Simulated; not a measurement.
A series of calculations on TiSi2

**1. Relaxation**

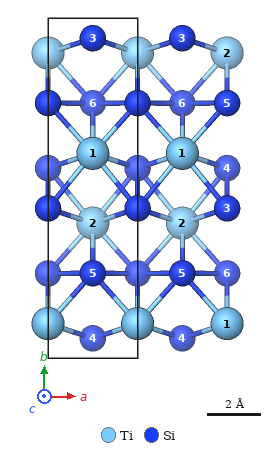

Starting structure of crystalline TiSi2 (set up in Cmcm). Style: ball-and-stick. Shown: the conventional cell (2 times the calculation's cell), repeated 2 × 1 × 1 with one cell outlined, along the c axis. Lengths and directions refer to the drawn axes.

Case: relaxed at 12 GPa.

These are results of DFT r2SCAN, scalar-relativistic, plane waves, PAW, not measurements.

Input
```yaml
crystal:
  lattice:
    - [1.7215615296, -6.5446101376, 0.0]
    - [1.7215615296, 6.5446101376, 0.0]
    - [0.0, 0.0, 3.4811030907]
  atoms:
    - { symbol: Ti, position: [0.8974863604, 0.1025136396, 0.75] }
    - { symbol: Ti, position: [0.1025136396, 0.8974863604, 0.25] }
    - { symbol: Si, position: [0.5591393548, 0.4408606452, 0.75] }
    - { symbol: Si, position: [0.4408606452, 0.5591393548, 0.25] }
    - { symbol: Si, position: [0.2497283268, 0.7502716732, 0.75] }
    - { symbol: Si, position: [0.7502716732, 0.2497283268, 0.25] }
basis:
  ecutwfc: 500
kpoints:
  mp_grid: { grid: [10, 10, 10] }
hamiltonian:
  xc: r2scan
scf:
  occupations: { method: gaussian, width: 0.1 }
output:
  forces: true
  stress: true
  eigenvalues: true
relax:
  adjacent_minimum: "off"
  f_tol: 0.008
  max_steps: 50
  cell: { stress_tol: 0.08, p_target: 12.0 }
```

Command:
```bash
dft run input.yaml --threads 1 --pin off --max-ram 2560MiB --backend cpu --events-out ev --progress --plain --runs-dir out
```

**Predict the outcome.**

The largest moves relative to the cell, 0.019 Å, are those of Si3 and Si4. Si4 goes along +b. Largest moves by element: Si 0.019 Å, Ti 0.013 Å. The drawn cell changes as follows: a 3.443 → 3.459 Å (+0.5 %), b 13.089 → 12.991 Å (−0.8 %), c 3.481 → 3.499 Å (+0.5 %); the volume changes by +0.2 %. Some distances before and after: Ti1–Ti2 3.199 → 3.164 Å, Si3–Si4 2.329 → 2.354 Å, Si5–Si6 2.448 → 2.460 Å, Ti1–Si5 2.589 → 2.595 Å. The space group stays Cmcm (No. 63). Over 3 accepted moves (5 points after the start) the energy falls by 3.9 meV per atom. With the target pressure of 12 GPa, the enthalpy E + pV changes by −1.9 meV per atom. Largest force component: 0.22 eV/Å at the start, 0.0038 eV/Å at the end. The pressure goes from 13.25 to 11.99 GPa. The line search rejected the trial step at point 3 of the run, counted from 0. At 1 point the geometry stayed and the basis and grid were re-selected for the new cell (energy shift of less than 0.05 meV per atom at most each time). The run took 4.5 min on 1 thread of Intel(R) Xeon(R) Platinum 8488C (Sapphire Rapids), with other jobs on the host, peak memory 1 GiB.

**2. Relaxation**

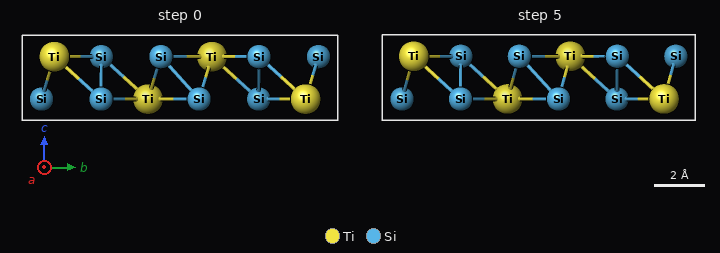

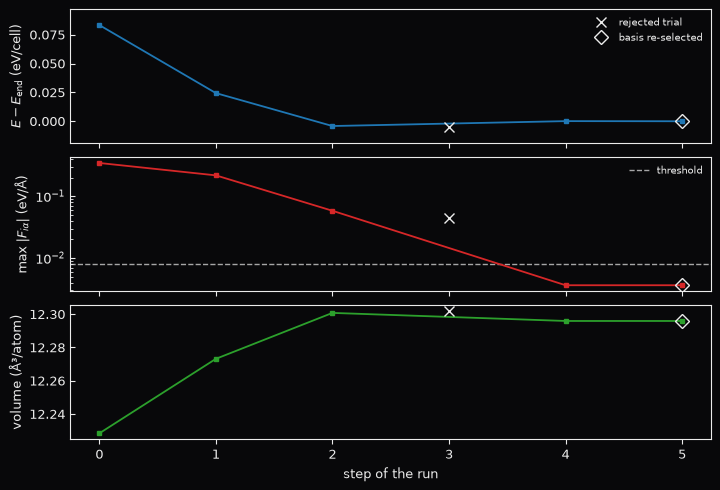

First and last geometry of a relaxation of solid TiSi$_{2}$ (set up in Cmcm), with the history of the run. A ball-and-stick model of the conventional cell (2 times the calculation's cell), seen along the a axis. Lengths and directions refer to the drawn axes.

Case: relaxed at 25 GPa.

Theory: DFT r2SCAN, scalar-relativistic, plane waves, PAW. Settings: plane-wave cutoff 500 eV; k-point mesh 12 × 12 × 10; occupations gaussian; smearing width 0.1 eV; target pressure 25 GPa; no spin polarisation; cell and atoms relaxed; force threshold 0.008 eV/Å; at most 50 steps.

> Did the run converge, and what did it change?

It converged. The energy falls by 83.4 meV per cell of the calculation in 3 accepted moves (5 points after the start). With the target pressure of 25 GPa, the enthalpy E + pV changes by −20.2 meV per cell of the calculation. The largest force component goes from 0.35 to 0.0036 eV/Å. Pressure: 27.44 GPa at the start and 24.99 GPa at the end. The line search rejected the trial step at point 3 of the run, counted from 0. At 1 point the geometry stayed and the basis and grid were re-selected for the new cell (energy shift of 0.1 meV per cell of the calculation at most each time). The largest moves relative to the cell, 0.024 Å, are those of Si atoms. Largest moves by element: Si 0.024 Å, Ti 0.014 Å. The volume changes by +0.6 %, with a 3.380 → 3.402 Å (+0.6 %), b 12.696 → 12.609 Å (−0.7 %), c 3.419 → 3.440 Å (+0.6 %). Among the contacts that change: Si–Si 2.301 → 2.334 Å, Ti–Ti 3.092 → 3.059 Å, Si–Si 2.404 → 2.419 Å, Si–Ti 2.542 → 2.548 Å. The space group stays Cmcm (No. 63). The run took 5 min on 1 thread of Intel(R) Xeon(R) Platinum 8488C (Sapphire Rapids), on a shared host, peak memory 1.1 GiB.

**3. A change**

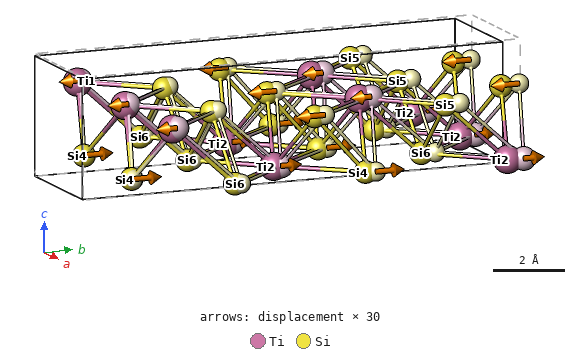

Solid TiSi$_{2}$ (set up in Cmcm), drawn pale, and a changed version of it, drawn solid. The orange arrows show how the atoms are displaced (without the part that the change of the cell carries along), magnified 30 times. Style: ball-and-stick. Shown: the conventional cell (2 times the calculation's cell), repeated 2 × 1 × 1 with one cell outlined, slightly off an axis. Lengths and directions refer to the drawn axes.

All numbers below come from DFT r2SCAN, scalar-relativistic, plane waves, PAW. (plane-wave cutoff 500 eV; k-point mesh 10 × 10 × 10; occupations gaussian; smearing width 0.1 eV; no spin polarisation)

Q: What was done to the structure, and with what result?

A: The crystal is put under a hydrostatic pressure of 12 GPa. Cell and atoms are relaxed at that pressure. It costs 37.1 meV per atom. Pressure: 0.0 GPa before, 12.0 GPa after. Cell: a 3.528 → 3.459 Å (−2.0 %), b 13.511 → 12.991 Å (−3.8 %), c 3.565 → 3.499 Å (−1.9 %). Volume −7.5 %. The largest moves relative to the cell, 0.030 Å, are those of Si atoms. By element the largest moves are Si 0.030 Å, Ti 0.022 Å. Near-neighbour distances before and after: Si–Ti 2.806 → 2.725 Å, Si–Ti 2.661 → 2.595 to 2.601 Å, Si–Ti 2.580 → 2.516 Å, Si–Si 2.508 → 2.460 Å. The space group stays Cmcm (No. 63).

**4. Series**

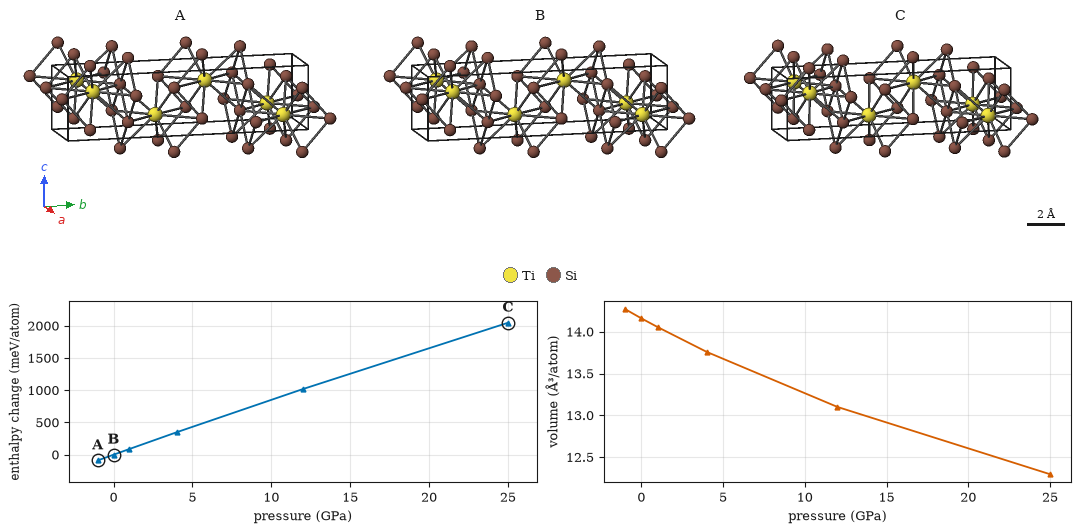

Members of a series of calculations on crystalline TiSi₂ (set up in Cmcm), marked on the first curve. Style: ball-and-stick. Shown: the conventional cell (2 times the calculation's cell), slightly off an axis. Lengths and directions refer to the drawn axes.

Level of theory: DFT r2SCAN, scalar-relativistic, plane waves, PAW. Settings: plane-wave cutoff 500 eV; occupations gaussian; smearing width 0.1 eV; no spin polarisation. The k-mesh is chosen for each cell (10×10×10, 12×12×10).

Q: How does the crystal respond to pressure?

A: The structure is relaxed at several pressures. A (pressure −1.0 GPa): enthalpy change −88.7 meV/atom, volume 14.27 Å³ per atom. B (pressure 0.0 GPa): enthalpy change 0.0 meV/atom, volume 14.16 Å³ per atom. C (pressure 25.0 GPa): enthalpy change 2047 meV/atom, volume 12.30 Å³ per atom. The rest compares A with C. The drawn cell changes as follows: a 3.535 → 3.402 Å (−3.8 %), b 13.566 → 12.609 Å (−7.1 %), c 3.571 → 3.440 Å (−3.7 %); the volume changes by −13.8 %. Near-neighbour distances before and after: Si–Ti 2.815 → 2.667 Å, Si–Ti 2.667 → 2.546 Å, Si–Ti 2.586 → 2.465 Å.
